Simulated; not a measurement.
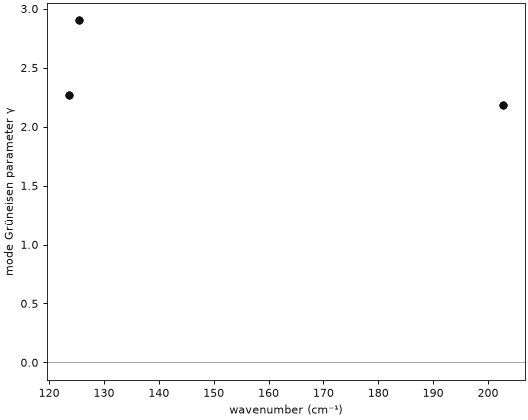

Plotted: mode Grüneisen parameters against frequency.

Computed with an electronic-structure code: mode Grüneisen parameters, minus d ln(frequency) over d ln(volume), from cells at 0.98 and 1.02 times the rest volume with shape and atoms relaxed, modes matched by rank; plane waves with PAW datasets, Γ-centred k mesh. Level: PBEsol, no spin polarisation.

### For which of these solids was it computed?
A. VH₂, Fm-3m (No. 225), 6.0 Å³/atom
B. YPt₃, Pm-3m (No. 221), 16.8 Å³/atom
C. InAg₃, Pm-3m (No. 221), 17.7 Å³/atom

B, YPt₃: modes from 123.6 to 202.7 cm⁻¹. The others give: VH₂, modes from 1200.4 to 1379.5 cm⁻¹; InAg₃, modes from 97.2 to 157.4 cm⁻¹.

For InAg₃, limits of the calculation: metal sensitive to the k mesh.

For VH₂, limits of the calculation: metal sensitive to the k mesh.

For YPt₃, limits of the calculation: metal sensitive to the k mesh.

Cost: 18 timed runs behind this needed 2.4 s to 5.2 min of wall time each (median 27 s), on one thread of various Arm Neoverse processors. The hosts were shared, so the times are rough. The program was a development build.
